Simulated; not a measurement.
Sr₈Ti₈HO₂₄: geometry relaxation (part 1 of 4)

Sr₈Ti₈HO₂₄ (defect cell, 41 atoms in the cell), computed with DFT PBE, scalar-relativistic, plane waves, PAW, spin-polarised.

The structure derives from an entry of the Crystallography Open Database.

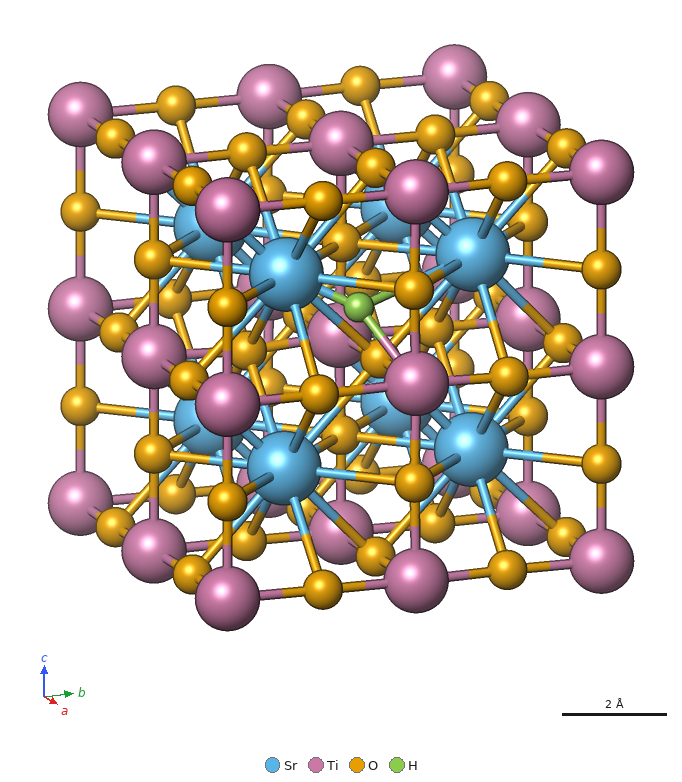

The starting structure (ball-and-stick view of the cell of the calculation, seen slightly off an axis). An atom can appear more than once, as a periodic image.

## Key numbers

```csv
quantity,value
outcome,converged
electrons treated,321
free energy,−62050.3820 eV
Fermi energy,12.272 eV
net moment of the cell,0.00 μB
integrated absolute moment,0.00 μB
final volume,473.55 Å³
largest force (length of the vector) at the end,0.015 eV/Å
hardware,"4 threads of Arm Neoverse V1, 24 GiB of memory available, shared host"
wall time,51 min (CPU time 3.3 h)
peak memory,3.1 GiB
```

## Remarks

The electronic state found may not be the lowest one. Notes on the run: the magnetisation did not meet its threshold; a screening estimate came out negative during mixing; starting moments were lost or changed.

## Input file
```yaml
crystal:
  lattice:
    - [5.511, -5.511, 0.0]
    - [5.511, 5.511, 0.0]
    - [0.0, 0.0, 7.796]
  atoms:
    - { symbol: Sr, position: [0.25, 0.25, 0.75] }
    - { symbol: Sr, position: [0.25, 0.75, 0.25] }
    - { symbol: Sr, position: [0.75, 0.25, 0.25] }
    - { symbol: Sr, position: [0.755533187, 0.7521416119, 0.7527925164] }
    - { symbol: Sr, position: [0.7538896117, 0.254144268, 0.7492594297], spin: 0.5 }
    - { symbol: Sr, position: [0.75, 0.75, 0.25] }
    - { symbol: Sr, position: [0.25, 0.25, 0.25] }
    - { symbol: Sr, position: [0.25, 0.75, 0.75] }
    - { symbol: Ti, position: [0.0, 0.0, 0.0] }
    - { symbol: Ti, position: [-0.0047225426, 0.506813835, 0.5036594774] }
    - { symbol: Ti, position: [0.5, 0.0, 0.5] }
    - { symbol: Ti, position: [0.5, 0.5, 0.0] }
    - { symbol: Ti, position: [0.5, 0.0, 0.0] }
    - { symbol: Ti, position: [0.5003223851, 0.4947696291, 0.5072326873] }
    - { symbol: Ti, position: [0.0, 0.0, 0.5] }
    - { symbol: Ti, position: [0.004726044, 0.5024464297, -0.0011269876] }
    - { symbol: O, position: [0.0, 0.0, 0.25] }
    - { symbol: O, position: [0.0037857329, 0.4970737967, 0.7471700329], spin: 0.5 }
    - { symbol: O, position: [0.5, 0.0, 0.75] }
    - { symbol: O, position: [0.5, 0.5, 0.25] }
    - { symbol: O, position: [0.5, 0.0, 0.25] }
    - { symbol: O, position: [0.5050799392, 0.5000483377, 0.7470382508] }
    - { symbol: O, position: [0.0, 0.0, 0.75] }
    - { symbol: O, position: [0.0, 0.5, 0.25] }
    - { symbol: O, position: [0.7521662362, 0.4935424945, -0.0002179527] }
    - { symbol: O, position: [0.75, 0.9951, 0.5] }
    - { symbol: O, position: [0.25, 0.4951, 0.5] }
    - { symbol: O, position: [0.25, 0.9951, 0.0] }
    - { symbol: O, position: [0.0076669872, 0.2519628739, 0.0004711164] }
    - { symbol: O, position: [-0.0013769647, 0.7521656413, 0.4981688135] }
    - { symbol: O, position: [0.4995038983, 0.2486391298, 0.4914229528] }
    - { symbol: O, position: [0.5049, 0.75, 0.0] }
    - { symbol: O, position: [0.75, 0.0049, 0.0] }
    - { symbol: O, position: [0.7503966188, 0.5058444772, 0.5076866763], spin: 0.5 }
    - { symbol: O, position: [0.25, 0.0049, 0.5] }
    - { symbol: O, position: [0.25, 0.5049, 0.0] }
    - { symbol: O, position: [0.4951, 0.25, 0.0] }
    - { symbol: O, position: [0.4951, 0.75, 0.5] }
    - { symbol: O, position: [0.99324695, 0.2470776036, 0.4997511457] }
    - { symbol: O, position: [0.9951, 0.75, 0.0] }
    - { symbol: H, position: [0.8339924728, 0.416459217, 0.6685959672], spin: 0.5 }
magnetization:
  spin_polarized: true
basis:
  ecutwfc: 420
  fft_grid_basis: typed
kpoints:
  mp_grid: { grid: [2, 2, 2] }
hamiltonian:
  xc: pbe
  pseudopotentials: { kind: paw }
scf:
  occupations: { method: gaussian, width: 0.05 }
output:
  forces: true
  stress: false
  eigenvalues: false
  bader: false
  write_density: false
  volumetric_format: npy
  populations: true
relax:
  adjacent_minimum: "off"
  max_steps: 30
  f_tol: 0.05
```

Launch command:
```bash
dft run input.yaml --threads 4 --pin off --max-ram 10240MiB --backend cpu --events-out ev --progress --plain --runs-dir out
```

## What the program printed
```
settings of this run that can trade accuracy for cost: output.eigenvalues: false. Do not mix this run's numbers with those of runs without the same settings; the input reference describes each key
Engine: dft, aarch64-unknown-linux-gnu
Pseudopotentials: kind: paw
Pseudopotential: Sr, paw, valence charge 10, recommended cutoff 420 eV (normal), Sr.paw
Pseudopotential: Ti, paw, valence charge 12, recommended cutoff 420 eV (normal), Ti.paw
Pseudopotential: O, paw, valence charge 6, recommended cutoff 420 eV (normal), O.paw
Pseudopotential: H, paw, valence charge 1, recommended cutoff 420 eV (normal), H.paw
Functional definition: PBE
  parameter kappa = 0.804
  parameter beta = 0.06672455060314922
  exchange = pbe_x(kappa = kappa, mu = beta*pi^2/3)
  correlation = pbe_c(beta = beta)
Crystal: 41 atoms, lattice volume = 473.547 Å³
Basis set: ecut = 420 eV, 9171 PW (Γ), exchange–correlation on 108×108×108 points (8 copies of the dense FFT grid, shifted against one another)
Bands: 203, of which v1, the nominal top of the filled ones, is band 161 counted from 1 (160 counted from 0)
Symmetry: 1 space group operations
Space group: P1 (ITA 1), of the structure as read, at distance tolerance 7.8e-5 Å
Magnetic group: BNS 1.1 (UNI 1), of the structure as read, at distance tolerance 7.8e-5 Å
k-points: 8
Non-local potential: Sr, projectors of the file, l = 0: 3, l = 1: 2, l = 2: 2
Non-local potential: Ti, projectors of the file, l = 0: 3, l = 1: 2, l = 2: 3, l = 3: 1
Non-local potential: O, projectors of the file, l = 0: 2, l = 1: 2, l = 2: 1
Non-local potential: H, projectors of the file, l = 0: 2, l = 1: 1
PAW form: soft (Blöchl's): semilocal exchange-correlation on the pseudo side does not see the compensation charge
PAW one-centre angular grid: Sr, 110 points (default); XC on 64 Gauss nodes
PAW one-centre angular grid: Ti, 590 points (default); XC on 64 Gauss nodes
PAW one-centre angular grid: O, 110 points (default); XC on 64 Gauss nodes
PAW one-centre angular grid: H, 110 points (default); XC on 64 Gauss nodes
Initial density: superposition of atomic densities (chi_scale 0.1, normalization cell, long waves kept (reshape's long-wave potential 0.02 eV rms))
Starting moments: Σ|m| = 2 μB on 4 of 41 sites
Initial wavefunctions: pseudopotential atomic-orbital guess
Functional: x = pbe(κ = 0.804, μ = 0.2195149727645171), c = pbe(β = 0.06672455060314922)
SCF iter   1: F=—  HF=-62045.327352 eV  |F-HF|=—  |Δ(HF+E_count)|=         —  Δρ=2.97e-2 (↑2.97e-2 ↓2.74e-2)  dr2=1.34e1  dr2_m=3.32e-1  M=0.563 μB ∫|m|=0.688 μB  β_m=0.30  ethr=3.10e-3  ⟨swp⟩=7.2  Hψ=15904  notcnv=0  defer=97
Mixer restart at iter 1: flushing history
preconditioner: auto → Kerker (q_TF=auto, 2.557 Å⁻¹)  [metal: Δε(μ)=0.050 eV  Ē_g=12.853 eV  σ=0.050 eV  W_gap=0.50  n_scr=146 (ndim 8)  ℏωp=26.5 eV  f_vac=0.000  D(μ)=7.06/eV (n_scr^D=32)]
spin=Collinear: Kerker preconditioning applied to the charge; magnetization (m = ρ↑ − ρ↓) channel mixes plain (no charge-response kernel on spin).
SCF iter   2: F=—  HF=-62044.468489 eV  |F-HF|=—  |Δ(HF+E_count)|=   8.59e-1  Δρ=2.07e-2 (↑2.07e-2 ↓2.03e-2)  dr2=6.85e0  dr2_m=2.21e-1  M=0.402 μB ∫|m|=0.522 μB  β_m=0.62  ethr=3.10e-3  ⟨swp⟩=2.1  Hψ=4073  notcnv=0  defer=510
SCF iter   3: F=—  HF=-62046.008757 eV  |F-HF|=—  |Δ(HF+E_count)|=    1.54e0  Δρ=6.88e-3 (↑6.49e-3 ↓6.88e-3)  dr2=9.30e-1  dr2_m=1.48e-2  M=0.076 μB ∫|m|=0.176 μB  β_m=0.70  ethr=2.13e-3  ⟨swp⟩=2.9  Hψ=5947  notcnv=0  defer=513
SCF iter   4: F=—  HF=-62046.198232 eV  |F-HF|=—  |Δ(HF+E_count)|=   1.89e-1  Δρ=4.08e-3 (↑4.08e-3 ↓4.02e-3)  dr2=2.63e-1  dr2_m=9.79e-4  M=0.040 μB ∫|m|=0.078 μB  β_m=0.67  ethr=2.90e-4  ⟨swp⟩=3.1  Hψ=6126  notcnv=0  defer=522
SCF iter   5: F=—  HF=-62046.192041 eV  |F-HF|=—  |Δ(HF+E_count)|=         —  Δρ=1.59e-3 (↑1.59e-3 ↓1.54e-3)  dr2=4.03e-2  dr2_m=3.98e-4  M=0.014 μB ∫|m|=0.046 μB  β_m=0.67  ethr=8.18e-5  ⟨swp⟩=2.0  Hψ=4557  notcnv=0  defer=522
Mixer restart at iter 5: flushing history
SCF iter   6: F=—  HF=-62046.197089 eV  |F-HF|=—  |Δ(HF+E_count)|=   5.05e-3  Δρ=9.46e-4 (↑9.46e-4 ↓9.17e-4)  dr2=1.73e-2  dr2_m=1.66e-4  M=0.013 μB ∫|m|=0.032 μB  β_m=0.80  ethr=1.25e-5  ⟨swp⟩=2.0  Hψ=4444  notcnv=0  defer=522
SCF iter   7: F=—  HF=-62046.202128 eV  |F-HF|=—  |Δ(HF+E_count)|=   5.04e-3  Δρ=6.89e-4 (↑6.86e-4 ↓6.89e-4)  dr2=9.99e-3  dr2_m=6.97e-5  M=0.007 μB ∫|m|=0.021 μB  β_m=0.81  ethr=5.39e-6  ⟨swp⟩=2.0  Hψ=5501  notcnv=0  defer=522
SCF iter   8: F=—  HF=-62046.202807 eV  |F-HF|=—  |Δ(HF+E_count)|=   6.79e-4  Δρ=1.46e-4 (↑1.36e-4 ↓1.46e-4)  dr2=8.30e-4  dr2_m=8.80e-6  M=0.003 μB ∫|m|=0.008 μB  β_m=0.90  ethr=3.11e-6  ⟨swp⟩=2.2  Hψ=4793  notcnv=0  defer=522
SCF iter   9: F=—  HF=-62046.202863 eV  |F-HF|=—  |Δ(HF+E_count)|=   5.54e-5  Δρ=1.20e-4 (↑1.20e-4 ↓1.20e-4)  dr2=4.72e-4  dr2_m=1.18e-6  M=0.001 μB ∫|m|=0.003 μB  β_m=0.78  ethr=2.58e-7  ⟨swp⟩=2.0  Hψ=5170  notcnv=0  defer=522
SCF iter  10: F=—  HF=-62046.202793 eV  |F-HF|=—  |Δ(HF+E_count)|=   7.00e-5  Δρ=4.95e-5 (↑4.94e-5 ↓4.95e-5)  dr2=1.19e-4  dr2_m=1.14e-7  M=0.000 μB ∫|m|=0.001 μB  β_m=0.80  ethr=1.47e-7  ⟨swp⟩=2.0  Hψ=4377  notcnv=0  defer=522
SCF iter  11: F=-62046.202741 eV  HF=-62046.202779 eV  |F-HF|=3.74e-5  |Δ(HF+E_count)|=   1.43e-5  Δρ=3.17e-5 (↑3.17e-5 ↓3.12e-5)  dr2=4.77e-5  dr2_m=9.31e-9  M=-0.000 μB ∫|m|=0.000 μB  ethr=1.95e-8  ⟨swp⟩=1.8  Hψ=9872  notcnv=0
WARN: the starting moments were not kept: the SCF closed with an absolute magnetisation of 2.7e-4 μB, where they sum to 2 μB in size (4 sites). That is at most 0.1 of that sum. Measured as dr2_m measures the in/out step, that magnetisation stands 2.5e-9 eV from none, at or under the dr2_threshold of 6.3e-5 eV: it is no larger than a step whose dr2_m would equal this threshold. The system may hold no moment; this SCF shows only that its start led to no more than that. To try another start: raise the starting moments (crystal.atoms[].spin, magnetization.per_species, magnetization.initial_magnetization, or on a non-collinear deck that types none of these the spinor_matrix: blocks that start its atoms; where the total moment is fixed, keep their sum and leave initial_magnetization as it is; typed ones take the place of any that the run laid by itself, positive ones on a crystal's lanthanoids without a Hubbard term where scf.initial_density.shell_occupations: [] is typed) or, if the notice of its spin-set hold's release reads "site moments contracting" or "site moments show no strong build", lengthen the hold (scf.mixing.spin_hold: { on: { confirm: 4 } }). Each may lead to a state that holds a moment. A second SCF, from the converged charge density, with the starting moments and any scf.initial_density.shell_occupations laid on it anew, would have followed, and was not run: the deck does not ask for one (magnetization.retry_lost_moments is false, the default). To let it run, set magnetization.retry_lost_moments: true and run the deck again, where that key's refused combinations let it; where memory then withholds it, that run's warning says so.
SCF 1 converged in 11 iterations: F = -62046.202741 eV  dr2 = 4.77e-5
  greatest PAW one-centre occupation: 0.999 electrons in one spin orbital (limit 2), on the Ti atom at site 12 (counted from 0), in its partial waves of l = 0
relax step   1: F+E_penalty+E_count = -62046.20274123 eV  Δ(F+E_penalty+E_count) = +0.000e0 eV  max|allowed force component| = 6.591e0 eV/Å  Δτ_max = 0.0000 Å  (11 SCF iters, dr2 threshold 6.25e-5 eV, accepted)
Initial density: handed on by an earlier stage of this run
Starting moments: Σ|m| = 2 μB on 4 of 41 sites; this step starts from the density that it was given
Initial wavefunctions: those handed on with the density
iter 1 solved again at ethr=1.09e-3 eV; its pass at ethr=3.10e-3 eV (dr2=3.49e0 eV) is discarded
SCF iter   1: F=—  HF=-62048.671110 eV  |F-HF|=—  |Δ(HF+E_count)|=         —  Δρ=8.38e-3 (↑7.62e-3 ↓8.38e-3)  dr2=3.45e0  dr2_m=1.43e-2  M=-0.000 μB ∫|m|=0.050 μB  β_m=0.30  ethr=1.09e-3  ⟨swp⟩=1.1  Hψ=11338  notcnv=0  defer=476
preconditioner: auto → Kerker (q_TF=auto, 2.557 Å⁻¹)  [metal: Δε(μ)=0.004 eV  Ē_g=12.487 eV  σ=0.050 eV  W_gap=0.04  n_scr=146 (ndim 8)  ℏωp=26.5 eV  f_vac=0.001  D(μ)=8.04/eV (n_scr^D=32)]
spin=Collinear: Kerker preconditioning applied to the charge; magnetization (m = ρ↑ − ρ↓) channel mixes plain (no charge-response kernel on spin).
SCF iter   2: F=—  HF=-62048.430444 eV  |F-HF|=—  |Δ(HF+E_count)|=   2.41e-1  Δρ=5.14e-3 (↑4.39e-3 ↓5.14e-3)  dr2=1.54e0  dr2_m=7.74e-3  M=0.002 μB ∫|m|=0.043 μB  β_m=0.46  ethr=1.07e-3  ⟨swp⟩=2.8  Hψ=3421  notcnv=0  defer=534
SCF iter   3: F=—  HF=-62048.257924 eV  |F-HF|=—  |Δ(HF+E_count)|=   1.73e-1  Δρ=2.85e-3 (↑2.59e-3 ↓2.85e-3)  dr2=4.04e-1  dr2_m=1.24e-3  M=0.003 μB ∫|m|=0.024 μB  β_m=0.54  ethr=4.81e-4  ⟨swp⟩=2.9  Hψ=5215  notcnv=0  defer=530
SCF iter   4: F=—  HF=-62048.204715 eV  |F-HF|=—  |Δ(HF+E_count)|=   5.32e-2  Δρ=2.74e-3 (↑2.71e-3 ↓2.74e-3)  dr2=4.60e-1  dr2_m=9.02e-5  M=0.005 μB ∫|m|=0.013 μB  β_m=0.46  ethr=1.26e-4  ⟨swp⟩=3.1  Hψ=4869  notcnv=0  defer=530
SCF iter   5: F=—  HF=-62048.159622 eV  |F-HF|=—  |Δ(HF+E_count)|=   4.51e-2  Δρ=1.29e-3 (↑1.27e-3 ↓1.29e-3)  dr2=4.40e-2  dr2_m=9.46e-5  M=0.005 μB ∫|m|=0.011 μB  β_m=0.61  ethr=1.26e-4  ⟨swp⟩=2.6  Hψ=4527  notcnv=0  defer=526
SCF iter   6: F=—  HF=-62048.155636 eV  |F-HF|=—  |Δ(HF+E_count)|=   3.99e-3  Δρ=7.86e-4 (↑7.69e-4 ↓7.86e-4)  dr2=2.89e-2  dr2_m=3.69e-5  M=0.006 μB ∫|m|=0.009 μB  β_m=0.64  ethr=1.37e-5  ⟨swp⟩=2.1  Hψ=5033  notcnv=0  defer=526
SCF iter   7: F=—  HF=-62048.154278 eV  |F-HF|=—  |Δ(HF+E_count)|=   1.36e-3  Δρ=3.77e-4 (↑3.68e-4 ↓3.77e-4)  dr2=3.42e-3  dr2_m=7.78e-6  M=0.007 μB ∫|m|=0.010 μB  β_m=0.62  ethr=9.01e-6  ⟨swp⟩=1.4  Hψ=3264  notcnv=0  defer=526
SCF iter   8: F=—  HF=-62048.154319 eV  |F-HF|=—  |Δ(HF+E_count)|=   4.01e-5  Δρ=2.06e-4 (↑2.05e-4 ↓2.06e-4)  dr2=1.24e-3  dr2_m=1.05e-6  M=0.008 μB ∫|m|=0.010 μB  β_m=0.62  ethr=1.06e-6  ⟨swp⟩=2.1  Hψ=5236  notcnv=0  defer=526
SCF iter   9: F=—  HF=-62048.154382 eV  |F-HF|=—  |Δ(HF+E_count)|=   6.33e-5  Δρ=1.20e-4 (↑1.20e-4 ↓1.18e-4)  dr2=4.59e-4  dr2_m=2.99e-7  M=0.008 μB ∫|m|=0.011 μB  β_m=0.57  ethr=3.85e-7  ⟨swp⟩=1.9  Hψ=3844  notcnv=0  defer=526
SCF iter  10: F=-62048.154382 eV  HF=-62048.154396 eV  |F-HF|=1.41e-5  |Δ(HF+E_count)|=   1.43e-5  Δρ=4.52e-5 (↑4.48e-5 ↓4.52e-5)  dr2=5.07e-5  dr2_m=2.57e-7  M=0.009 μB ∫|m|=0.012 μB  ethr=3.12e-8  ⟨swp⟩=2.8  Hψ=9200  notcnv=0
the starting moments were not kept: the SCF closed with an absolute magnetisation of 1.1e-2 μB, where they sum to 2 μB in size (4 sites). That is at most 0.1 of that sum. Measured as dr2_m measures the in/out step, that magnetisation stands 8.5e-6 eV from none, at or under the dr2_threshold of 1.0e-4 eV: it is no larger than a step whose dr2_m would equal this threshold.
SCF 2 converged in 10 iterations: F = -62048.154382 eV  dr2 = 5.07e-5
relax step   2: F+E_penalty+E_count = -62048.15438210 eV  Δ(F+E_penalty+E_count) = -1.952e0 eV  max|allowed force component| = 3.210e0 eV/Å  Δτ_max = 0.1928 Å  (10 SCF iters, dr2 threshold 1.00e-4 eV, accepted)
[... from here on the SCF iterations and repeated set-up lines of each step are left out, up to the last step ...]
SCF 3 converged in 19 iterations: F = -62049.203429 eV  dr2 = 3.66e-7
relax step   3: F+E_penalty+E_count = -62049.20342856 eV  Δ(F+E_penalty+E_count) = -1.049e0 eV  max|allowed force component| = 1.398e0 eV/Å  Δτ_max = 0.1950 Å  (19 SCF iters, dr2 threshold 1.00e-4 eV, accepted)
SCF 4 converged in 60 iterations: F = -62049.739539 eV  dr2 = 2.67e-10
relax step   4: F+E_penalty+E_count = -62049.73953862 eV  Δ(F+E_penalty+E_count) = -5.361e-1 eV  max|allowed force component| = 1.053e0 eV/Å  Δτ_max = 0.2000 Å  (60 SCF iters, accepted)
SCF 5 converged in 47 iterations: F = -62050.024446 eV  dr2 = 7.01e-10
relax step   5: F+E_penalty+E_count = -62050.02444600 eV  Δ(F+E_penalty+E_count) = -2.849e-1 eV  max|allowed force component| = 4.966e-1 eV/Å  Δτ_max = 0.2000 Å  (47 SCF iters, accepted)
SCF 6 converged in 76 iterations: F = -62050.043149 eV  dr2 = 5.91e-10
relax step   6: F+E_penalty+E_count = -62050.04314875 eV  Δ(F+E_penalty+E_count) = -1.870e-2 eV  max|allowed force component| = 4.840e-1 eV/Å  Δτ_max = 0.1877 Å  (76 SCF iters, accepted)
SCF 7 converged in 39 iterations: F = -62050.085008 eV  dr2 = 7.21e-11
relax step   7: F+E_penalty+E_count = -62050.08500841 eV  Δ(F+E_penalty+E_count) = -4.186e-2 eV  max|allowed force component| = 3.843e-1 eV/Å  Δτ_max = 0.0396 Å  (39 SCF iters, accepted)
SCF 8 converged in 76 iterations: F = -62050.189407 eV  dr2 = 4.27e-10
relax step   8: F+E_penalty+E_count = -62050.18940750 eV  Δ(F+E_penalty+E_count) = -1.044e-1 eV  max|allowed force component| = 1.064e0 eV/Å  Δτ_max = 0.1980 Å  (76 SCF iters, accepted)
SCF 9 converged in 78 iterations: F = -62050.328447 eV  dr2 = 1.67e-10
relax step   9: F+E_penalty+E_count = -62050.32844709 eV  Δ(F+E_penalty+E_count) = -1.390e-1 eV  max|allowed force component| = 5.041e-1 eV/Å  Δτ_max = 0.2000 Å  (78 SCF iters, accepted)
SCF 10 converged in 36 iterations: F = -62049.964701 eV  dr2 = 1.24e-10
relax step  10: F+E_penalty+E_count = -62049.96470083 eV  Δ(F+E_penalty+E_count) = +3.637e-1 eV  max|allowed force component| = 1.044e0 eV/Å  Δτ_max = 0.1983 Å  (36 SCF iters, rejected (line search))
SCF 11 converged in 35 iterations: F = -62050.368570 eV  dr2 = 1.02e-9
relax step  11: F+E_penalty+E_count = -62050.36856961 eV  Δ(F+E_penalty+E_count) = -4.012e-2 eV  max|allowed force component| = 9.220e-2 eV/Å  Δτ_max = 0.0991 Å  (35 SCF iters, accepted)
SCF 12 converged in 49 iterations: F = -62050.377344 eV  dr2 = 1.39e-8
relax step  12: F+E_penalty+E_count = -62050.37734386 eV  Δ(F+E_penalty+E_count) = -8.774e-3 eV  max|allowed force component| = 1.334e-1 eV/Å  Δτ_max = 0.1000 Å  (49 SCF iters, accepted)
SCF 13 converged in 31 iterations: F = -62050.379490 eV  dr2 = 1.02e-10
relax step  13: F+E_penalty+E_count = -62050.37949002 eV  Δ(F+E_penalty+E_count) = -2.146e-3 eV  max|allowed force component| = 1.285e-1 eV/Å  Δτ_max = 0.0595 Å  (31 SCF iters, accepted)
```
